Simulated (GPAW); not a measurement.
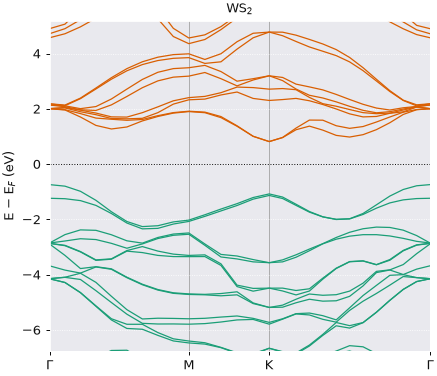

Band structure of a slab of WS₂, 6 atoms in the cell. Computed with GPAW 26.7.0: r2SCAN, GPAW PAW data sets (gpaw-data 1.2.1), no spin polarisation, no spin-orbit coupling, 6×6×1 k mesh, 600 eV cutoff. Energies are counted from the Fermi level.

The bands leave a gap. The gap along this path is 1.56 eV and indirect, from the valence-band top at Γ to the conduction-band bottom at K; the smallest direct gap is 1.89 eV, at K. The top valence level at Γ is a single band, not degenerate (spin aside). The top valence band spans 1.5 eV and the lowest conduction band 1.2 eV. The direct gaps are 2.74 eV at Γ, 1.89 eV at K and 3.93 eV at M.

The PAW data sets were made with another functional. Spin-orbit coupling is left out, which matters for W. The spacing between the layers, which shifts such gaps, was taken as given. LDA, GGA and most meta-GGA functionals understate gaps.

A run of the r2SCAN band structure behind this (6 atoms in its input) took 39 min of wall time on one thread of Intel Xeon at 2.5 GHz (Skylake/Cascade Lake). The host was shared with other jobs.
